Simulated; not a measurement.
FeSn15S32: several calculations on one system

**1. Relaxation**

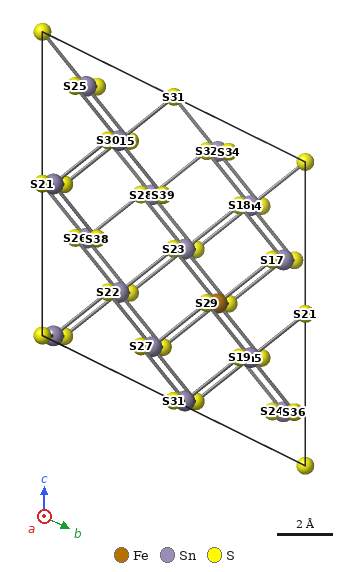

A defect cell of composition FeSn₁₅S₃₂, before the relaxation. Style: ball-and-stick. Shown: the cell of the calculation (origin shifted), along the a axis.

Case: Fe on a Sn site (a), charge +0, atoms relaxed at the host's cell.

Computed with an electronic-structure code, DFT PBE, scalar-relativistic, plane waves, PAW.

Set-up: plane-wave cutoff 420 eV; k-point mesh 2 × 2 × 2; occupations gaussian; smearing width 0.01 eV; mesh shifted by (0.5, 0.5, 0.5); collinear spin; atoms relaxed in a fixed cell; force threshold 0.025 eV/Å; at most 45 steps.

```
CELL_PARAMETERS angstrom
9.25781 -3.20700 6.82768
1.85156 9.62100 -6.82768
-9.25781 3.20700 6.82768
ATOMIC_POSITIONS crystal
Fe 0.25000 0.12500 0.87500
Sn 0.00000 0.00000 0.00000
Sn 0.50000 0.00000 0.50000
Sn 0.00000 0.25000 0.25000
Sn 0.50000 0.25000 0.75000
Sn 0.00000 0.50000 0.50000
Sn 0.00000 0.75000 0.75000
Sn 0.75000 0.12500 0.37500
Sn 0.25000 0.37500 0.12500
Sn 0.75000 0.37500 0.62500
Sn 0.25000 0.62500 0.37500
Sn 0.75000 0.62500 0.87500
Sn 0.25000 0.87500 0.62500
Sn 0.50000 0.50000 0.00000
Sn 0.50000 0.75000 0.25000
Sn 0.75000 0.87500 0.12500
S 0.44156 0.33333 0.10822
S 0.19156 0.20833 0.23322
S 0.69156 0.20833 0.73323
S 0.19156 0.45833 0.48322
S 0.69156 0.45833 0.98322
S 0.19156 0.70833 0.73322
S 0.19156 0.95833 0.98322
S 0.94156 0.33333 0.60823
S 0.44156 0.58333 0.35822
S 0.94156 0.58333 0.85823
S 0.44156 0.83333 0.60822
S 0.94156 0.83333 0.10822
S 0.44156 0.08333 0.85823
S 0.69156 0.70833 0.23322
S 0.69156 0.95833 0.48322
S 0.94156 0.08333 0.35823
S 0.80844 0.29167 0.26678
S 0.55844 0.16667 0.39178
S 0.05844 0.16667 0.89178
S 0.55844 0.41667 0.64178
S 0.05844 0.41667 0.14178
S 0.55844 0.66667 0.89178
S 0.55844 0.91667 0.14178
S 0.30844 0.29167 0.76678
S 0.80844 0.54167 0.51678
S 0.30844 0.54167 0.01678
S 0.80844 0.79167 0.76678
S 0.30844 0.79167 0.26678
S 0.80844 0.04167 0.01678
S 0.05844 0.66667 0.39178
S 0.05844 0.91667 0.64178
S 0.30844 0.04167 0.51678
```

Q: Where does the relaxation end?

A: The largest moves, 0.26 Å, are those of S23 and S40. S23 goes along [1 3 −2]. Largest moves by element: S 0.26 Å, Sn 0.04 Å. Fe stays in place. The lattice vectors keep their values. Among the contacts that change: Fe1–S23 2.599 → 2.339 Å, Fe1–S17 2.599 → 2.361 Å, Sn10–S19 2.599 → 2.613 Å, Sn11–S20 2.599 → 2.595 Å. Among the angles between lasting bonds that change: S23–Sn7–S47 89.1° → 79.4°, S17–Sn9–S35 89.1° → 79.8°, S23–Sn7–S26 90.9° → 96.0°. After 4 geometry steps the energy has fallen by 1.117 eV per cell of the calculation. Largest force component: 0.97 eV/Å at the start, 0.012 eV/Å at the end. Cost: 11 min on 4 threads of Arm Neoverse V1, on a shared host, peak memory 4.5 GiB.

The end point in the same view:

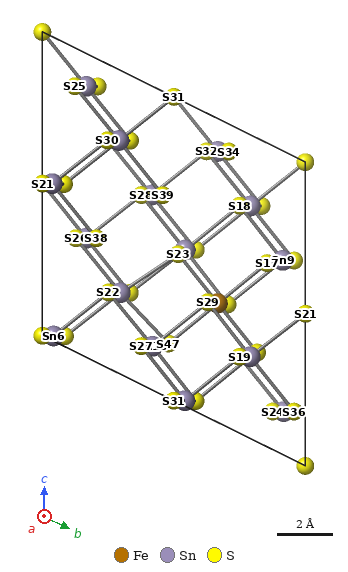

**2. Relaxation**

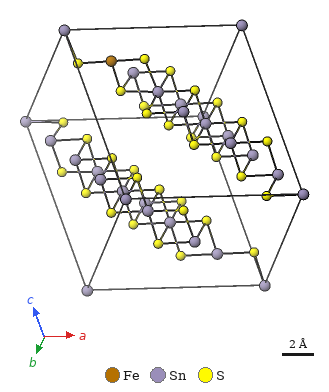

A defect cell of composition FeSn$_{15}$S$_{32}$ (cell charge +1), before the relaxation. The picture is a ball-and-stick view of the cell of the calculation, seen from a free direction.

Case: Fe on a Sn site (a), charge +1, atoms relaxed at the host's cell.

Theory: DFT PBE, scalar-relativistic, plane waves, PAW.

Settings: plane-wave cutoff 420 eV; k-point mesh 2 × 2 × 2; occupations gaussian; smearing width 0.01 eV; mesh shifted by (0.5, 0.5, 0.5); collinear spin; atoms relaxed in a fixed cell; force threshold 0.025 eV/Å; at most 45 steps.

```xyz
48
Lattice="9.2578 -3.2070 6.8277 1.8516 9.6210 -6.8277 -9.2578 3.2070 6.8277" Properties=species:S:1:pos:R:3 pbc="T T T"
Fe   -5.5547    3.2070    6.8277
Sn   -9.2158    3.2049    6.8166
Sn   -0.0061    0.0057    6.8352
Sn    7.4123   -0.0057    6.8202
Sn   -1.8936    3.2091    6.8387
Sn    5.5528    3.2151    6.8202
Sn   -5.5355    9.6584   -0.0110
Sn    3.7031    0.0000    6.8277
Sn    1.8702    3.1746    0.0000
Sn    1.8423    3.2231    6.8277
Sn    0.0000    6.4140    0.0000
Sn    0.0000    6.4140    6.8277
Sn   -1.8702    9.6534    0.0000
Sn   -3.7224    6.3766    6.8387
Sn    3.7050    6.4059    0.0075
Sn    7.4156    6.3979    0.0000
S     3.7042    1.9232    1.3690
S     0.0120    2.1418    1.4721
S    -0.0236    2.1466    8.3072
S    -1.8524    5.3445    1.4686
S    -1.8412    5.3510    8.3139
S    -3.6938    8.5605    1.4721
S    -5.3659   11.8680    1.3356
S     3.6978    2.1469    8.2994
S     1.8594    5.3250    1.4777
S     1.8688    5.3693    8.2997
S    -0.0134    8.5688    1.4777
S     9.2874    5.3478    1.4720
S    -3.8886    2.2463    8.1967
S     5.5503    5.3202    1.4795
S     3.7037    8.5523    1.4783
S     5.5597   -1.0781    8.2994
S     5.5541    1.0687    5.3493
S     1.8466    1.0781    5.3560
S    -7.2208    4.1677    5.4587
S    -0.0296    4.2732    5.3557
S     0.0134    4.2592   -1.4777
S    -1.8688    7.4587    5.3557
S     5.5600    7.4741   -1.4717
S    -3.8919    4.1670    5.4921
S     3.7075    4.3008    5.3482
S     3.6938    4.2675   -1.4721
S     1.8412    7.4770    5.3415
S     1.8524    7.4835   -1.4686
S     7.4299   -2.1466    5.3482
S    -1.8594    7.5030   -1.4777
S    -3.7042   10.9048   -1.3690
S    -1.8636    1.0652    5.3556
```

Question: What does the optimiser find from here?

Answer: The energy falls by 48.1 meV per cell of the calculation in 1 accepted move (2 points after the start). Largest force component: 0.36 eV/Å at the start, 0.021 eV/Å at the end. The line search rejected the trial step at point 1 of the run, counted from 0. The largest moves, 0.031 Å, are those of S21 and S43. S21 goes roughly along [−1 −1 0]. Largest moves by element: S 0.031 Å, Sn 0.025 Å. Fe stays in place. The cell stays as it was. Among the contacts that change: Sn12–S21 2.594 → 2.617 Å, Sn15–S42 2.600 → 2.622 Å, Sn13–S27 2.609 → 2.592 Å, Sn14–S38 2.609 → 2.599 Å. The run took 6.9 min on 4 threads of Arm Neoverse V1 (shared host), peak memory 4.5 GiB.

Limits of the set-up: the cell is charged, on a uniform background, and energies carry no finite-size correction.

**3. Defect**

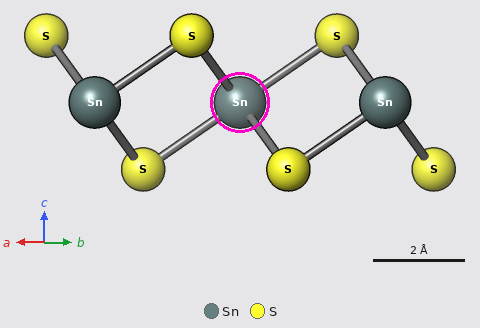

Perfect SnS₂. The picture is a ball-and-stick view of the atoms within 4.6 Å of one point, in a slice 5.0 Å thick across the line of sight, seen along [110].

All numbers below come from DFT PBE, scalar-relativistic, plane waves, PAW. Set-up: plane-wave cutoff 420 eV; k-point mesh 2 × 2 × 2; occupations gaussian; smearing width 0.01 eV; mesh shifted by (0.5, 0.5, 0.5); collinear spin. The cell is small and the k-mesh coarse, so the numbers are rough. A uniform background neutralises the charged cell. The axes drawn are those of the host's conventional cell.

A tin atom is replaced by iron at the ringed place, in charge state +1. The supercell has 48 sites, and the atoms are relaxed at the host's cell.

Q: How do the neighbours respond?

A: In the host the Sn atom has 6 S at 2.60 Å; the Fe atom ends with 6 S at 2.34 to 2.36 Å. Of the host's atoms, a sulfur atom moves furthest from its site, by 0.26 Å. The cell's net moment is 3.00 μB.

The relaxed defect, seen from the same direction:

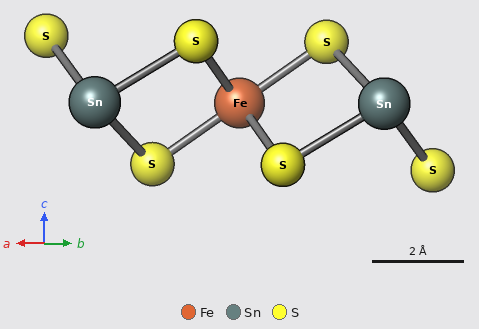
